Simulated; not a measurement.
## LiGa: an electron-density study

Space group Fd-3m.

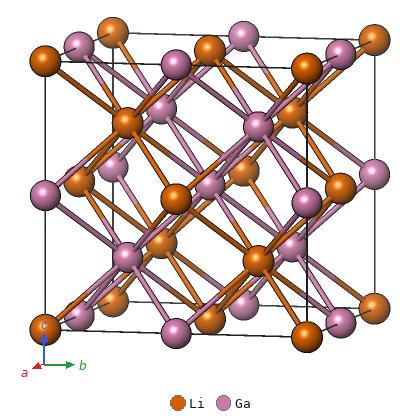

The conventional cell.

Input

```
crystal:
  lattice:
    - [0.0, 3.0845, 3.0845]
    - [3.0845, 0.0, 3.0845]
    - [3.0845, 3.0845, 0.0]
  atoms:
    - { symbol: Li, position: [0.5, 0.5, 0.5] }
    - { symbol: Li, position: [0.75, 0.75, 0.75] }
    - { symbol: Ga, position: [0.0, 0.0, 0.0] }
    - { symbol: Ga, position: [0.25, 0.25, 0.25] }
basis:
  ecutwfc: 420
  fft_grid_basis: typed
kpoints:
  mp_grid: { grid: [10, 10, 10] }
hamiltonian:
  xc: pbe
  pseudopotentials: { kind: paw }
scf:
  occupations: { method: gaussian, width: 0.05 }
output:
  forces: true
  stress: true
  eigenvalues: true
  bader: true
  write_density: true
  volumetric_format: npy
  elf: true
```

Command:

```sh
dft run input.yaml --threads 1 --pin off --max-ram 2560MiB --backend cpu --events-out ev --progress --plain --runs-dir out
```

The picture shows the conventional cell (a = 6.17 Å, b = 6.17 Å, c = 6.17 Å, α = 90.00°, β = 90.00°, γ = 90.00°).

All numbers below come from DFT PBE, scalar-relativistic, plane waves, PAW.

Core electrons are frozen (PAW), so the maps are meaningful between the atoms, not at the nuclei.

Part 1: Bonding charge

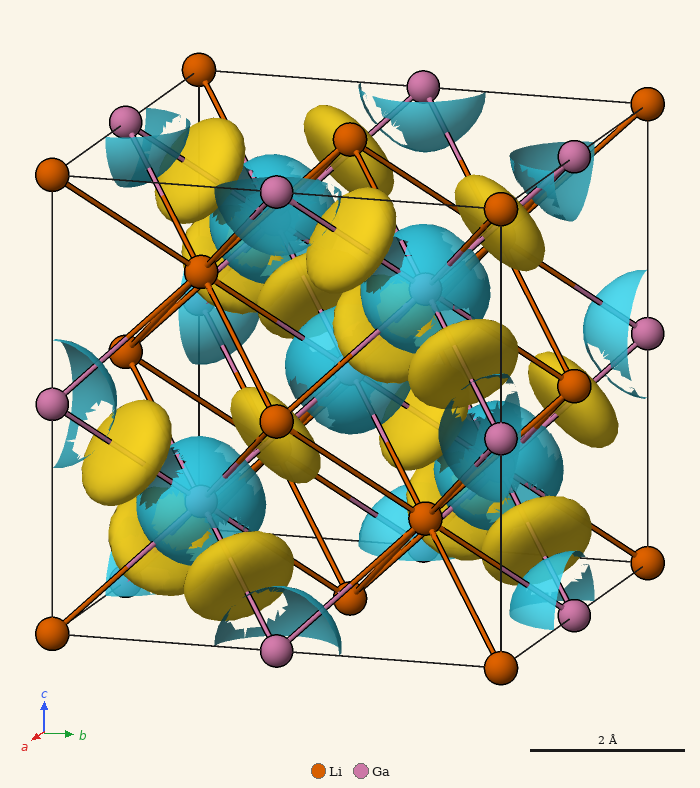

Density of the crystal less the sum of free-atom densities: yellow surfaces at +0.03 and cyan ones at −0.03 e/Å³, in the conventional cell seen slightly off an axis (the regions close to the nuclei are left out). Cores are masked to 0.8 Å (Li) and 0.8 Å (Ga).

Question: What does the deformation density say about the bonding?

Answer: Ga–Ga (2.67 Å): Δρ is +0.06 e/Å³ at the midpoint. Li–Li (2.67 Å): Δρ is −0.015 e/Å³ at the midpoint. Ga–Li (2.67 Å): Δρ is about zero at the midpoint. Over the whole cell, outside the masked cores, the largest gain, 0.06 e/Å³, lies 1.3 Å from a gallium nucleus, and the largest loss lies at the edge of the masked core of Ga. The rearranged charge, half the integral of |Δρ|, is about 0.12 e an atom. Bader charges: Li +0.83 and Ga −0.83 e. Among metals such charges hang on how the charge between the atoms is shared out.

Part 2: Moving an atom

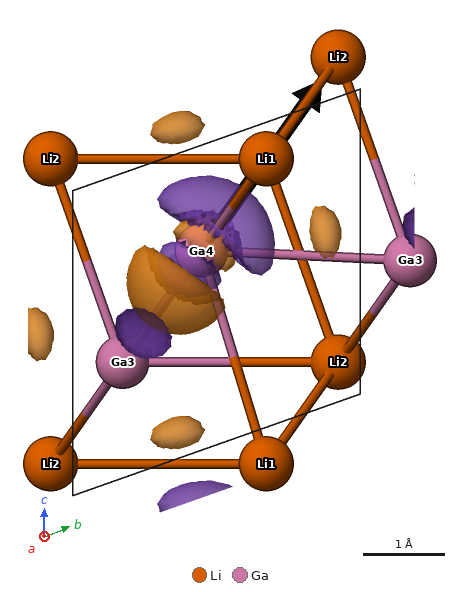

*Ga4 was moved by 0.15 Å along [−1 1 1] in the axes of the cell drawn (arrow, not to scale). Change of the density less the rigid motion of the neutral atom's own density: orange surfaces at +0.01 and purple ones at −0.01 e/Å³, in the cell of the calculation (origin moved) seen along the a axis.*

Question: Describe the electronic response.

Answer: About 0.10 e is rearranged in the cell. Outside the cores the largest gain lies at the edge of the masked core of Ga, and the largest loss lies there too, on other sides.

Question: How much does the computed force on the atom change?

Answer: The force on it changes by 0.71 eV/Å along the move, against it: a stiffness of about 4.8 eV/Å² for this sublattice shift.

Part 3: Taking out a sublattice

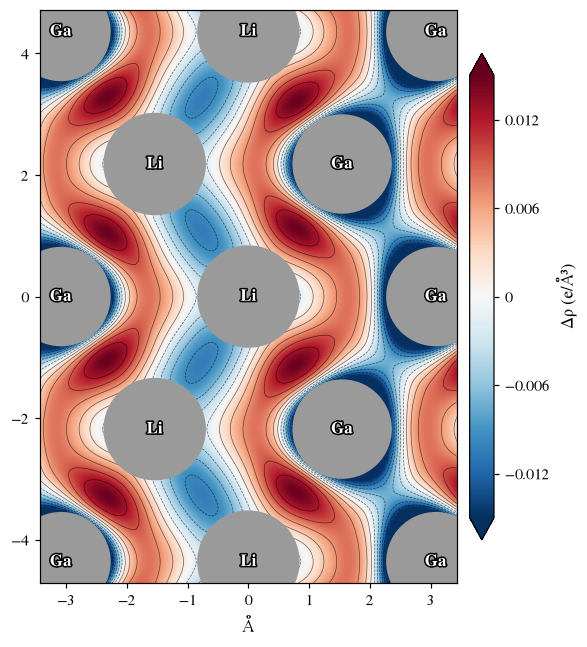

Density of the crystal less the densities of its Li sublattice and of the rest (Ga), each computed alone with the atoms in place (the rest without spin, the Li sublattice without): a map on the (011) plane of the conventional cell, with grey discs over the atomic cores. Cores are masked to 0.8 Å (Li) and 0.8 Å (Ga).

Question: Which way does charge flow, and where does it go?

Answer: Over the whole cell, outside the masked cores, the largest gain, 0.015 e/Å³, lies 1.3 Å from a gallium nucleus and 1.3 Å from a lithium one, and the largest loss lies at the edge of the masked core of Ga. About 0.1 e is rearranged for each Li atom. By Bader's partition Li carries +0.83 e, so it gives electrons to the rest. Among metals such charges hang on how the charge between the atoms is shared out.

Question: What is E(crystal) − E(Li sublattice) − E(rest) for each Li atom?

Answer: E(crystal) − E(Li sublattice) − E(rest) is −1.5 eV for each Li atom (negative: bound). The references are the frozen sublattices, not the elements, so this isn't a formation energy. A moment in a sublattice run without spin would make it less negative.

Run times: 54 s (base cell), 86 s (moved atom), 31 s (the rest) and 55 s (sublattice Li), on 1 thread of Arm Neoverse N1, on a shared host.
